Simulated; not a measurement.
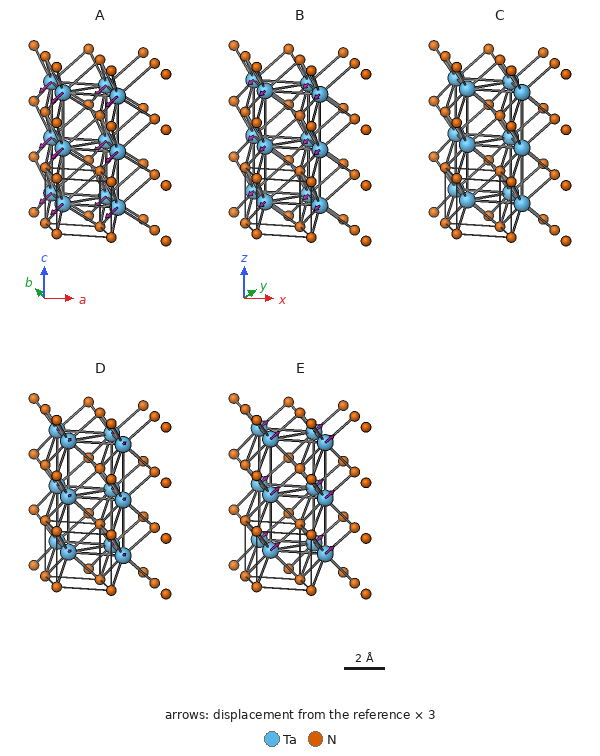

A scan of solid TaN (P-6m2) along one coordinate. A ball-and-stick model of the cell of the calculation, repeated 2 × 2 × 3 with one cell outlined, seen slightly off an axis. Purple arrows: displacements from the reference.

Theory: DFT PBEsol, scalar-relativistic, plane waves, PAW. (plane-wave cutoff 420 eV; k-point mesh 18 × 18 × 16; occupations gaussian; smearing width 0.15 eV; no spin polarisation). Energies (free energies at the smearing named) are counted from the cell as listed in its source, which wasn't relaxed.

What is being scanned?

The whole Ta sublattice is shifted rigidly, along Cartesian [1 1 1], all else fixed. In the frames the displacement is −0.30 Å (A), −0.15 Å (B), 0.00 Å (C), 0.075 Å (D), 0.225 Å (E). Their energies are 594 meV/cell, 147 meV/cell, 0 meV/cell, 38 meV/cell, 358 meV/cell.

Timing: 5 of the runs behind this (PBEsol single point; inputs of 2 atoms) took 8.9 to 82 s of wall time each (median 56 s), on one thread of Arm Neoverse V2 or Intel Xeon Platinum 8259CL (Skylake/Cascade Lake). The hosts were shared, and the program was a development build.
